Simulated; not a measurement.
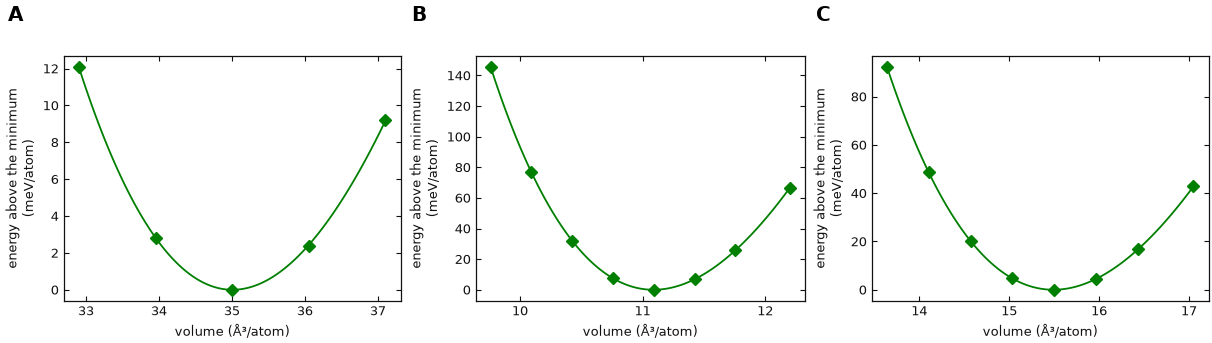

Each panel shows the energy above the minimum against volume for one of these solids: Co₂Ge, P6_3/mmc (No. 194); Cs₂AgBiBr₆, Fm-3m (No. 225); MgPd, Pm-3m (No. 221).

Method: third-order Birch-Murnaghan fit to density functional energies at scaled volumes of the given relaxed cell, shape and atoms relaxed at each volume (as far as symmetry leaves them free); energies count from the fitted minimum; plane waves with PAW datasets, Γ-centred k mesh. Level: PBEsol, no spin polarisation.

### Which panel belongs to which solid?

A is Cs₂AgBiBr₆ (energy above the minimum from 0.0 meV/atom to 12.1 meV/atom, V0 35.01 Å³/atom, B0 26.6 GPa); B is Co₂Ge (energy above the minimum from 0.0 meV/atom to 145.6 meV/atom, V0 11.09 Å³/atom, B0 230 GPa); C is MgPd (energy above the minimum from 0.0 meV/atom to 92.4 meV/atom, V0 15.49 Å³/atom, B0 105 GPa).

For Co₂Ge, limits of the calculation: no spin polarisation, a magnetic state may lie lower.

Cost: 21 of the runs behind this (inputs of 2 to 10 atoms) needed 3 s to 2.8 min of wall time each (median 15 s), on 1 to 2 threads of various Arm Neoverse processors. The hosts were shared, and the program was a development build.
